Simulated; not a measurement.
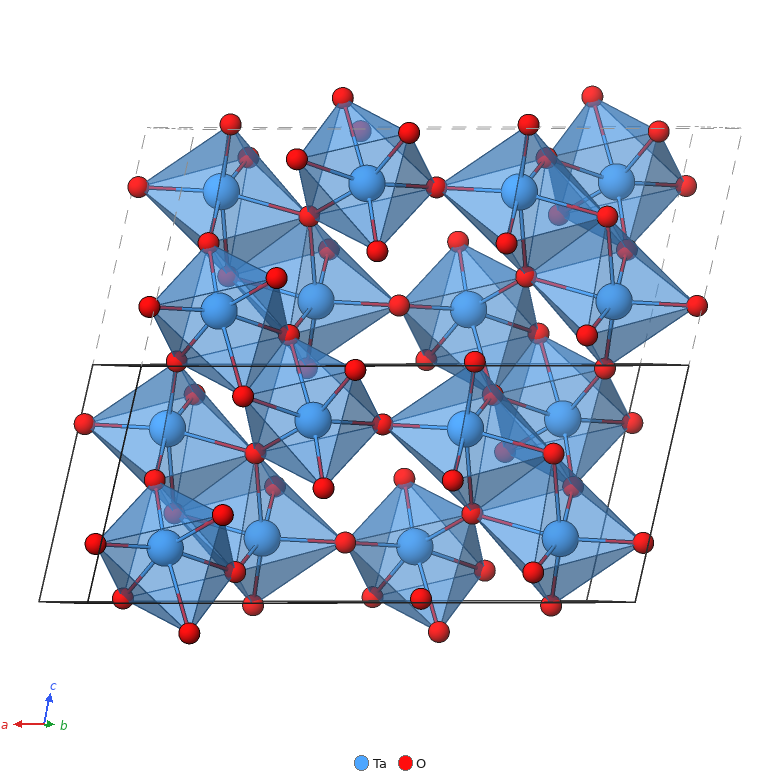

Polyhedra are drawn about Ta (bonds: O–Ta below 2.4 Å); other atoms are plain spheres.

Ta₂O₅ (space group C2/c, No. 15): coordinates from a relaxation with the program, DFT PBE, scalar-relativistic, plane waves, PAW.

Sharing among the drawn polyhedra:

| site | polyhedron | corner-sharing neighbours | edge-sharing | face-sharing | bond (Å) |
| --- | --- | --- | --- | --- | --- |
| Ta | TaO6 octahedron | 7 | 1 | 0 | 1.85–2.17 |

They form a three-dimensional framework of corner- and edge-sharing octahedra.

The PBE cell relaxation behind this (14 atoms in its input) took 1.9 min (wall time) on one thread (processor not recorded). The program was a development build.
